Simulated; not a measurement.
# Run report: YbHf$_{5}$Si$_{6}$O$_{24}$ (charge −1), geometry relaxation (part 4 of 4)

The same run, continued: YbHf$_{5}$Si$_{6}$O$_{24}$ (defect cell, 36 atoms in the cell, total charge −1); DFT PBE+U, scalar-relativistic, plane waves, PAW, Ueff = 6 eV on Yb f, spin-polarised; cutoff 420 eV, 2×2×2 k-mesh, Gaussian smearing of 0.02 eV, collinear spins. The structure derives from a Materials Project entry. It belongs to a series of runs on one base structure; here: Yb_Hf, charge -1, atoms relaxed at the host's cell.

**Trajectory as extended XYZ (Å, eV, eV/Å), 4 frames, from step=1 to step=4**
```
36
Lattice="6.6449 0.0000 0.0000 0.0000 -6.6449 0.0000 -3.3225 3.3225 -9.0224" Properties=species:S:1:pos:R:3:forces:R:3 step=1 energy=-109874.72776
Yb    0.0000   -6.6449    0.0000    0.0000   0.0000   0.0000
Hf    0.0000    0.0000   -6.0192    0.0000   0.0000   0.0869
Hf    3.3225   -3.3225   -3.0032    0.0000   0.0000  -0.0869
Hf    0.0000   -3.3225   -4.5112    0.0000   0.0000   0.0000
Hf    3.3225    0.0000   -1.4972    0.0000   0.0000   0.2265
Hf    3.3225    0.0000   -7.5252    0.0000   0.0000  -0.2265
Si    3.3225    0.0000   -4.5112    0.0000   0.0000   0.0000
Si    0.0000   -3.3225   -1.5097    0.0000   0.0000   0.5627
Si    0.0000   -3.3225   -7.5127    0.0000   0.0000  -0.5627
Si    0.0000    0.0000   -3.0324    0.0000   0.0000   0.4166
Si    0.0000    0.0000   -9.0224    0.0000   0.0000   0.0000
Si    3.3225   -3.3225   -5.9900    0.0000   0.0000  -0.4166
O     3.3168    2.0543   -7.0063    0.0020  -0.0224   0.0875
O     0.0022   -1.2289   -4.1155   -0.0004  -0.0419  -0.0949
O     3.3214   -4.5432   -1.0916    0.0005   0.1528  -0.0054
O     4.5576    0.0007   -5.5842    0.0598   0.0025   0.0303
O     1.2234   -3.3247   -2.5986    0.0091  -0.0001  -0.0942
O     1.1896   -3.3151   -8.6106   -0.0347  -0.0033   0.0445
O     2.0873   -0.0007   -5.5842   -0.0598  -0.0025   0.0303
O     5.4215   -3.3202   -2.5986   -0.0091   0.0001  -0.0942
O    -1.1896   -3.3298   -8.6106    0.0347   0.0033   0.0445
O    -0.0022    1.2289   -4.1155    0.0004   0.0419  -0.0949
O     3.3235   -2.1017   -1.0916   -0.0005  -0.1528  -0.0054
O     3.3281   -2.0543   -7.0063   -0.0020   0.0224   0.0875
O     2.0936   -3.3203   -4.9069   -0.0419  -0.0004   0.0949
O     5.3768   -0.0056   -2.0161   -0.0224   0.0020  -0.0875
O    -1.2207   -0.0010   -7.9308    0.1528   0.0005   0.0054
O     3.3231    1.2352   -3.4382    0.0025   0.0598  -0.0303
O     0.0074   -2.1328   -0.4118   -0.0033  -0.0347  -0.0445
O    -0.0023   -2.0990   -6.4238   -0.0001   0.0091   0.0942
O     3.3218   -1.2352   -3.4382   -0.0025  -0.0598  -0.0303
O    -0.0074   -4.5121   -0.4118    0.0033   0.0347  -0.0445
O     0.0023    2.0990   -6.4238    0.0001  -0.0091   0.0942
O     1.2681    0.0056   -2.0161    0.0224  -0.0020  -0.0875
O     1.2207    0.0010   -7.9308   -0.1528  -0.0005   0.0054
O     4.5514   -3.3246   -4.9069    0.0419   0.0004   0.0949
36
Lattice="6.6449 0.0000 0.0000 0.0000 -6.6449 0.0000 -3.3225 3.3225 -9.0224" Properties=species:S:1:pos:R:3:forces:R:3 step=2 energy=-109874.73801
Yb    0.0000   -6.6449    0.0000    0.0000   0.0000   0.0000
Hf    0.0000    0.0000   -6.0141    0.0000   0.0000   0.0169
Hf    3.3225   -3.3225   -3.0084    0.0000   0.0000  -0.0169
Hf    0.0000   -3.3225   -4.5112    0.0000   0.0000   0.0000
Hf    3.3225    0.0000   -1.4911    0.0000   0.0000   0.0423
Hf    3.3225    0.0000   -7.5313    0.0000   0.0000  -0.0423
Si    3.3225    0.0000   -4.5112    0.0000   0.0000   0.0000
Si    0.0000   -3.3225   -1.4982    0.0000   0.0000   0.2173
Si    0.0000   -3.3225   -7.5242    0.0000   0.0000  -0.2173
Si    0.0000    0.0000   -3.0243    0.0000   0.0000   0.2416
Si    0.0000    0.0000   -9.0224    0.0000   0.0000   0.0000
Si    3.3225   -3.3225   -5.9982    0.0000   0.0000  -0.2416
O     3.3171    2.0517   -7.0098    0.0010   0.0430   0.0851
O     0.0020   -1.2278   -4.1111   -0.0003  -0.0718  -0.1050
O     3.3215   -4.5395   -1.0940    0.0005   0.0441   0.0085
O     4.5586    0.0008   -5.5833    0.0355   0.0013   0.0193
O     1.2207   -3.3245   -2.5931    0.0647  -0.0005  -0.1053
O     1.1919   -3.3154   -8.6173   -0.1008  -0.0022   0.0649
O     2.0863   -0.0008   -5.5833   -0.0355  -0.0013   0.0193
O     5.4242   -3.3204   -2.5931   -0.0647   0.0005  -0.1053
O    -1.1919   -3.3295   -8.6173    0.1008   0.0022   0.0649
O    -0.0020    1.2278   -4.1111    0.0003   0.0718  -0.1050
O     3.3234   -2.1054   -1.0940   -0.0005  -0.0441   0.0085
O     3.3278   -2.0517   -7.0098   -0.0010  -0.0430   0.0851
O     2.0947   -3.3205   -4.9113   -0.0718  -0.0003   0.1050
O     5.3741   -0.0054   -2.0126    0.0430   0.0010  -0.0851
O    -1.2171   -0.0010   -7.9284    0.0441   0.0005  -0.0085
O     3.3232    1.2362   -3.4392    0.0013   0.0355  -0.0193
O     0.0070   -2.1305   -0.4051   -0.0022  -0.1008  -0.0649
O    -0.0021   -2.1018   -6.4293   -0.0005   0.0647   0.1053
O     3.3217   -1.2362   -3.4392   -0.0013  -0.0355  -0.0193
O    -0.0070   -4.5144   -0.4051    0.0022   0.1008  -0.0649
O     0.0021    2.1018   -6.4293    0.0005  -0.0647   0.1053
O     1.2708    0.0054   -2.0126   -0.0430  -0.0010  -0.0851
O     1.2171    0.0010   -7.9284   -0.0441  -0.0005  -0.0085
O     4.5502   -3.3244   -4.9113    0.0718   0.0003   0.1050
36
Lattice="6.6449 0.0000 0.0000 0.0000 -6.6449 0.0000 -3.3225 3.3225 -9.0224" Properties=species:S:1:pos:R:3:forces:R:3 step=3 energy=-109874.74096
Yb    0.0000   -6.6449    0.0000    0.0000   0.0000   0.0000
Hf    0.0000    0.0000   -6.0128    0.0000   0.0000   0.0308
Hf    3.3225   -3.3225   -3.0096    0.0000   0.0000  -0.0308
Hf    0.0000   -3.3225   -4.5112    0.0000   0.0000   0.0000
Hf    3.3225    0.0000   -1.4887    0.0000   0.0000  -0.0324
Hf    3.3225    0.0000   -7.5337    0.0000   0.0000   0.0324
Si    3.3225    0.0000   -4.5112    0.0000   0.0000   0.0000
Si    0.0000   -3.3225   -1.4986    0.0000   0.0000   0.0280
Si    0.0000   -3.3225   -7.5238    0.0000   0.0000  -0.0280
Si    0.0000    0.0000   -3.0239    0.0000   0.0000   0.0812
Si    0.0000    0.0000   -9.0224    0.0000   0.0000   0.0000
Si    3.3225   -3.3225   -5.9985    0.0000   0.0000  -0.0812
O     3.3172    2.0514   -7.0074    0.0006   0.0101   0.0179
O     0.0019   -1.2284   -4.1136   -0.0002   0.0032  -0.0259
O     3.3215   -4.5380   -1.0944    0.0005  -0.0177   0.0076
O     4.5596    0.0009   -5.5825    0.0039   0.0006   0.0050
O     1.2211   -3.3244   -2.5963    0.0007  -0.0006  -0.0188
O     1.1907   -3.3157   -8.6154   -0.0149  -0.0014   0.0080
O     2.0853   -0.0009   -5.5825   -0.0039  -0.0006   0.0050
O     5.4238   -3.3205   -2.5963   -0.0007   0.0006  -0.0188
O    -1.1907   -3.3292   -8.6154    0.0149   0.0014   0.0080
O    -0.0019    1.2284   -4.1136    0.0002  -0.0032  -0.0259
O     3.3234   -2.1069   -1.0944   -0.0005   0.0177   0.0076
O     3.3277   -2.0514   -7.0074   -0.0006  -0.0101   0.0179
O     2.0940   -3.3206   -4.9088    0.0032  -0.0002   0.0259
O     5.3738   -0.0052   -2.0151    0.0101   0.0006  -0.0179
O    -1.2155   -0.0010   -7.9280   -0.0177   0.0005  -0.0076
O     3.3233    1.2371   -3.4399    0.0006   0.0039  -0.0050
O     0.0067   -2.1318   -0.4071   -0.0014  -0.0149  -0.0080
O    -0.0019   -2.1013   -6.4261   -0.0006   0.0007   0.0188
O     3.3216   -1.2371   -3.4399   -0.0006  -0.0039  -0.0050
O    -0.0067   -4.5131   -0.4071    0.0014   0.0149  -0.0080
O     0.0019    2.1013   -6.4261    0.0006  -0.0007   0.0188
O     1.2711    0.0052   -2.0151   -0.0101  -0.0006  -0.0179
O     1.2155    0.0010   -7.9280    0.0177  -0.0005  -0.0076
O     4.5509   -3.3243   -4.9088   -0.0032   0.0002   0.0259
36
Lattice="6.6449 0.0000 0.0000 0.0000 -6.6449 0.0000 -3.3225 3.3225 -9.0224" Properties=species:S:1:pos:R:3:forces:R:3 step=4 energy=-109874.74129
Yb    0.0000   -6.6449    0.0000    0.0000   0.0000   0.0000
Hf    0.0000    0.0000   -6.0115    0.0000   0.0000   0.0161
Hf    3.3225   -3.3225   -3.0110    0.0000   0.0000  -0.0161
Hf    0.0000   -3.3225   -4.5112    0.0000   0.0000   0.0000
Hf    3.3225    0.0000   -1.4898    0.0000   0.0000  -0.0079
Hf    3.3225    0.0000   -7.5326    0.0000   0.0000   0.0079
Si    3.3225    0.0000   -4.5112    0.0000   0.0000   0.0000
Si    0.0000   -3.3225   -1.4986    0.0000   0.0000  -0.0002
Si    0.0000   -3.3225   -7.5238    0.0000   0.0000   0.0002
Si    0.0000    0.0000   -3.0225    0.0000   0.0000   0.0132
Si    0.0000    0.0000   -9.0224    0.0000   0.0000   0.0000
Si    3.3225   -3.3225   -5.9999    0.0000   0.0000  -0.0132
O     3.3173    2.0513   -7.0073    0.0003  -0.0007   0.0038
O     0.0018   -1.2281   -4.1137   -0.0001   0.0110  -0.0090
O     3.3215   -4.5382   -1.0945    0.0004  -0.0132   0.0062
O     4.5598    0.0009   -5.5819   -0.0053   0.0002  -0.0005
O     1.2210   -3.3244   -2.5973   -0.0064  -0.0005  -0.0030
O     1.1902   -3.3159   -8.6153    0.0078  -0.0009   0.0006
O     2.0851   -0.0009   -5.5819    0.0053  -0.0002  -0.0005
O     5.4239   -3.3205   -2.5973    0.0064   0.0005  -0.0030
O    -1.1902   -3.3290   -8.6153   -0.0078   0.0009   0.0006
O    -0.0018    1.2281   -4.1137    0.0001  -0.0110  -0.0090
O     3.3234   -2.1067   -1.0945   -0.0004   0.0132   0.0062
O     3.3276   -2.0513   -7.0073   -0.0003   0.0007   0.0038
O     2.0943   -3.3207   -4.9087    0.0110  -0.0001   0.0090
O     5.3738   -0.0051   -2.0151   -0.0007   0.0003  -0.0038
O    -1.2158   -0.0009   -7.9279   -0.0132   0.0004  -0.0062
O     3.3234    1.2374   -3.4405    0.0002  -0.0053   0.0005
O     0.0066   -2.1322   -0.4071   -0.0009   0.0078  -0.0006
O    -0.0019   -2.1014   -6.4251   -0.0005  -0.0064   0.0030
O     3.3215   -1.2374   -3.4405   -0.0002   0.0053   0.0005
O    -0.0066   -4.5127   -0.4071    0.0009  -0.0078  -0.0006
O     0.0019    2.1014   -6.4251    0.0005   0.0064   0.0030
O     1.2711    0.0051   -2.0151    0.0007  -0.0003  -0.0038
O     1.2158    0.0009   -7.9279    0.0132  -0.0004  -0.0062
O     4.5506   -3.3242   -4.9087   -0.0110   0.0001   0.0090
```

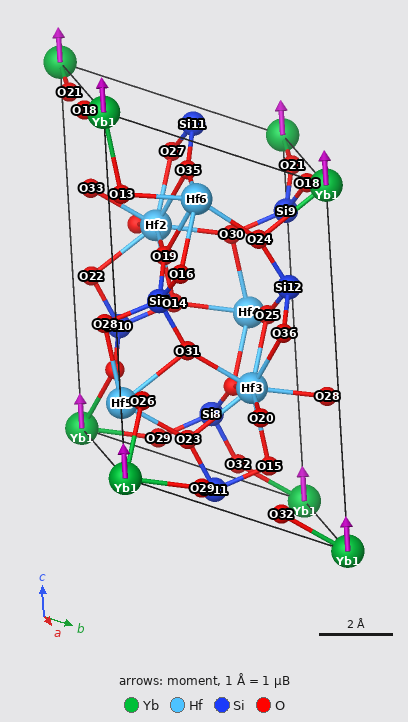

Magnetic moments of the sites as pink arrows (ball-and-stick view of the cell of the calculation, seen slightly off an axis; atoms are numbered from 1 in the order of the input); small moments hardly show. The run is collinear, so the axis drawn is arbitrary. Site moments: Yb1 (0.98 μB). They are counted near the atoms and needn't add up to the moment of the cell.

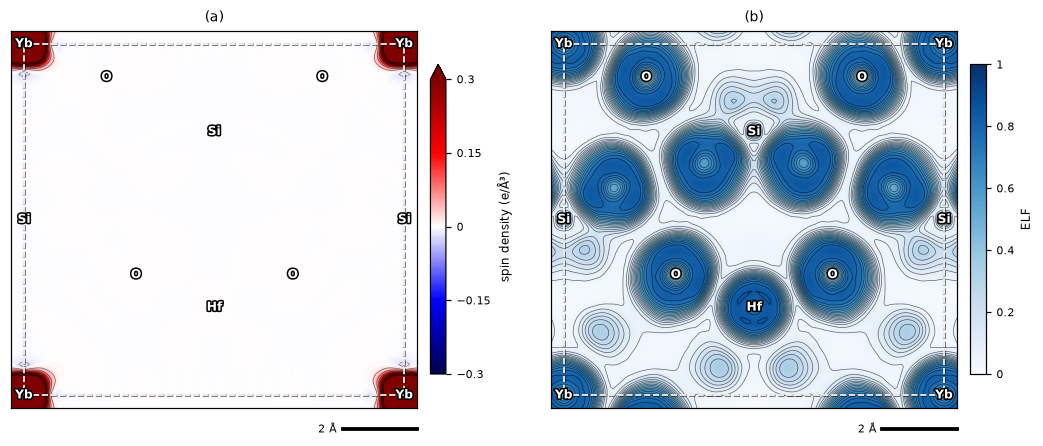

(a) spin density (up minus down); (b) electron localisation function on the (110) plane of the calculation cell. Yb–O (2.38 Å): the ELF peaks at about 0.85 in the valence shell of O, 0.7 Å from its nucleus, and drops to about 0.10 between the two atoms (a largely ionic contact). The strong features right at Yb and Hf lie inside the PAW spheres (semicore, d or f shells) and say nothing about bonding. The largest spin moments sit on Yb: +1.0 μB in one cell of 36 atoms: a single local moment. The cell of the calculation (36 atoms) carries 1.0 μB net. In a PAW calculation such maps are meaningful between the atoms, not at the nuclei.

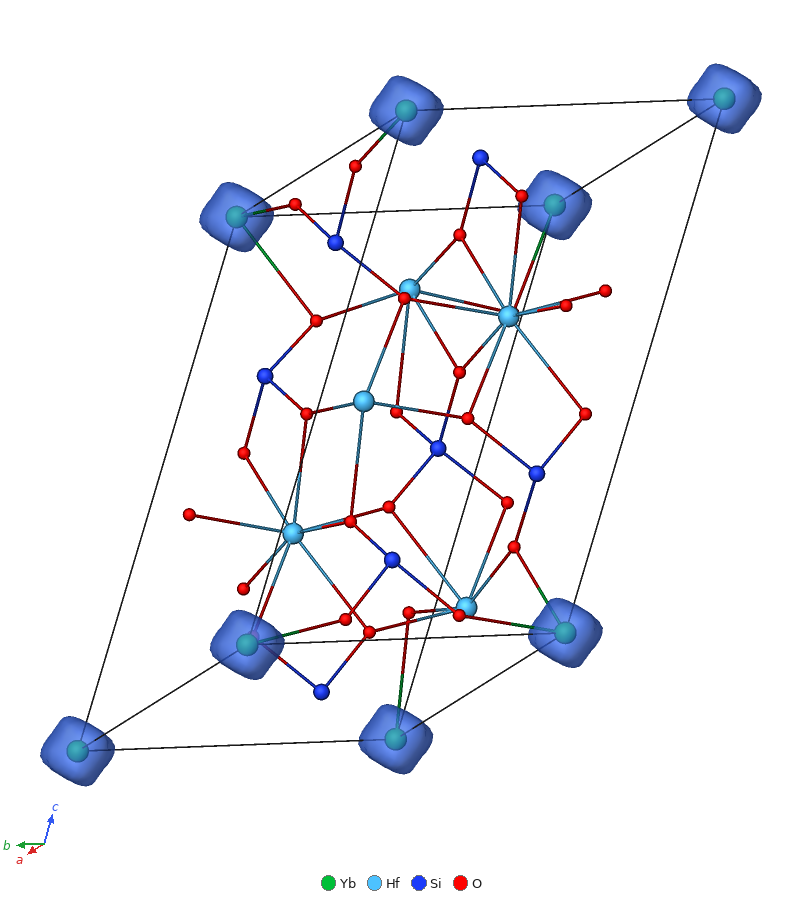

Isosurfaces of the spin density (up minus down) at +0.3 (blue) and −0.3 e/Å³ (red), seen at an oblique angle. Sticks mark near contacts. The outline is the calculation cell. The largest spin moments sit on Yb: +1.0 μB in one cell of 36 atoms: a single local moment. The cell of the calculation (36 atoms) carries 1.0 μB net. Only one sign reaches the isovalue.

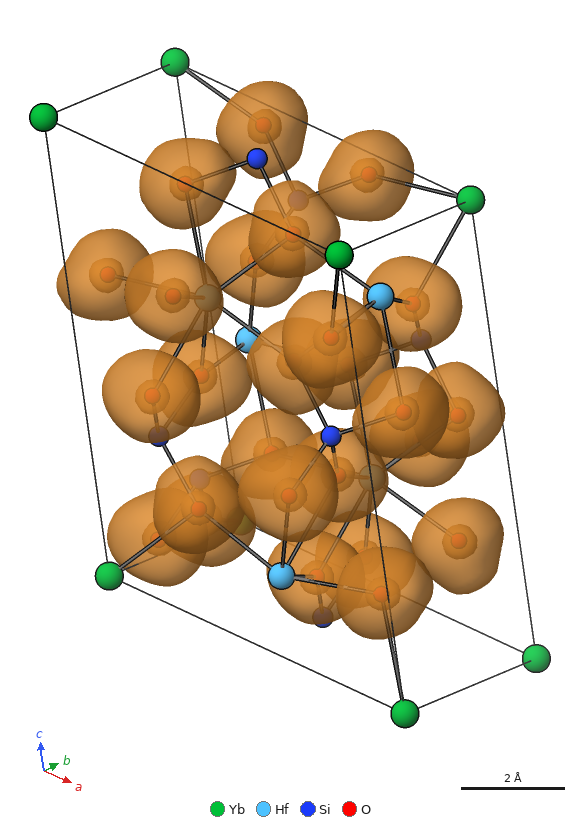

Isosurface of the ELF at 0.65 (orange), seen slightly off an axis. Only the valence region is drawn (cores and ρ < 0.01 e/Å³ removed). Sticks mark near contacts. The outline is the calculation cell. Along the contacts the grid gives the following. Hf–O (2.12 Å): the ELF peaks at about 0.85 in the valence shell of O, 0.6 Å from its nucleus, and drops to about 0.15 between the two atoms.

**Key numbers**

- outcome: converged
- electrons treated: 323
- free energy: −109874.7413 eV
- Fermi energy: 10.965 eV
- gap on the k-point mesh: 2.84 eV
- net moment of the cell: 1.00 μB
- integrated absolute moment: 1.02 μB
- final volume: 398.38 Å³
- largest force (length of the vector) at the end: 0.016 eV/Å
- wall time: 45 s (CPU time 5.6 min)
- peak memory: 2.9 GiB

The electronic state found may not be the lowest one. The program warns: the structure was made exactly symmetric. The cell is charged and computed with a neutralising background, so its energy and pressure depend on the cell and aren't those of a real crystal. DFT+U on an f shell has many self-consistent states, and spin–orbit coupling is left out here.

Hardware: 8 threads of Arm Neoverse V2. The machine was shared, and the program was a development build.
